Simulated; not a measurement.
Mg8CuO8 (charge +1): molecular dynamics

Mg8CuO8 (defect cell, 17 atoms in the cell, total charge +1), set up with DFT PBE, scalar-relativistic, plane waves, PAW, PAW set soft_1.

The structure derives from an entry of the Crystallography Open Database. One setting was made poor on purpose. It belongs to a series of runs on one base structure; here: an input spoilt on purpose.

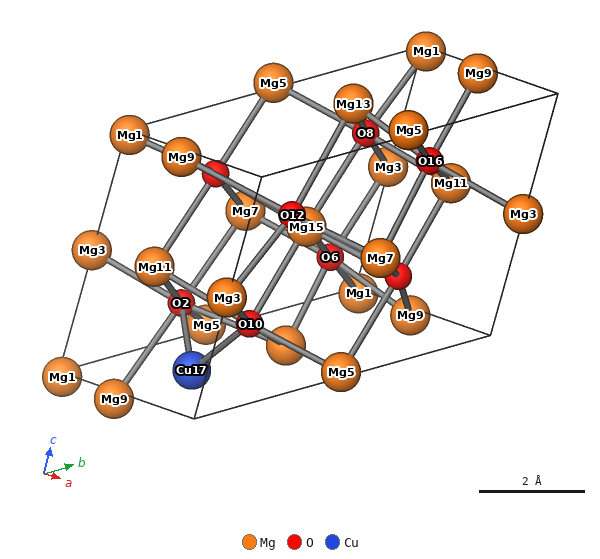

**Figure 1.** The starting structure (ball-and-stick view of the cell of the calculation, seen slightly off an axis; atoms are numbered from 1 in the order of the input). An atom can appear more than once, as a periodic image.

**The input**
```yaml
accuracy: low
crystal:
  lattice:
    - [0.0, 4.2113, 4.2113]
    - [4.2113, 0.0, 4.2113]
    - [4.2113, 4.2113, 0.0]
  atoms:
    - { symbol: Mg, position: [0.05379474, -0.01267864, -0.00667885] }
    - { symbol: O, position: [0.24438212, 0.24518643, 0.24677422] }
    - { symbol: Mg, position: [0.00361163, -0.00636363, 0.50466441] }
    - { symbol: O, position: [0.23868999, 0.24125392, 0.78184492] }
    - { symbol: Mg, position: [-0.01784119, 0.499618, 0.01778206] }
    - { symbol: O, position: [0.25932997, 0.73557978, 0.26981231] }
    - { symbol: Mg, position: [0.0195812, 0.50726064, 0.49390845] }
    - { symbol: O, position: [0.23344279, 0.75242165, 0.77215504] }
    - { symbol: Mg, position: [0.47082864, -0.02688016, -0.01119918] }
    - { symbol: O, position: [0.76117145, 0.23556648, 0.26520638] }
    - { symbol: Mg, position: [0.49154718, -0.02437196, 0.53826341] }
    - { symbol: O, position: [0.76013076, 0.28047985, 0.69969285] }
    - { symbol: Mg, position: [0.47192327, 0.5478764, 0.01112069] }
    - { symbol: O, position: [0.73660502, 0.74493347, 0.28122313] }
    - { symbol: Mg, position: [0.49370419, 0.48983976, 0.52647043] }
    - { symbol: O, position: [0.73436069, 0.7427077, 0.75808725] }
    - { symbol: Cu, position: [0.63204948, 0.14164951, 0.08001446] }
total_charge: 1
basis:
  ecutwfc: 420.0
kpoints:
  mp_grid: { grid: [2, 2, 2] }
hamiltonian:
  xc: pbe
  pseudopotentials: { kind: paw, paw: { folder: soft_1 } }
scf:
  occupations: { method: fermi_dirac, width: 0.02 }
  lower_state_search: "off"
  max_iter: 74
md:
  timestep: 1
  n_steps: 25
  ensemble: nvt_nose_hoover
  temperature: 840.0
  initial_velocities: maxwell_boltzmann
  seed: 457386
  nose_hoover: { tau: 50.0, chain_length: 1 }
  dt: 0.5
```

Launched with:
```bash
dft run input.yaml --threads 1 --pin off --max-ram 3072MiB --backend cpu --events-out ev --progress --plain --runs-dir out
```

**The program's output**
```
Error: YAML parse error: error: line 45 column 3: unknown field `dt`, expected one of timestep, n_steps, ensemble, temperature, temperature_schedule, friction, pressure, stress_2d, fix_cell, beads, quantum_up_to, nose_hoover, initial_velocities, initial_site_velocities, seed, constraints, density_extrapolation, masses
  --> <input>:45:3
   |
43 |   seed: 457386
44 |   nose_hoover: { tau: 50.0, chain_length: 1 }
45 |   dt: 0.5
   |   ^ unknown field `dt`, expected one of timestep, n_steps, ensemble, temperature, temperature_schedule, friction, pressure, stress_2d, fix_cell, beads, quantum_up_to, nose_hoover, initial_velocities, initial_site_velocities, seed, constraints, density_extrapolation, masses
46 | checkpoint: { write: ck, compress: false, write_wavefunctions: fals…
   |
```

**What the run reported**

- outcome: refused by the program
- hardware: 1 thread of Arm Neoverse V1, 24 GiB of memory available, shared host

**What went wrong**

The program refused the input: “YAML parse error: error: line 45 column 3: unknown field `dt`, expected one of timestep, n_steps, ensemble, temperature, temperature_schedule, friction, pressure, stress_2d, fix_cell, beads, quantum_up_to, nose_hoover, initial_velocities, initial_site_velocities, seed, constraints, density_extrapolation, masses --> …” A deliberately poor setting: bad input. The input asks for low accuracy.

The PBE dynamics run behind this (17 atoms in its input) lasted 0.03 s of wall time on one thread of Arm Neoverse V1. The machine was shared, so the time is rough. The program was a development build.
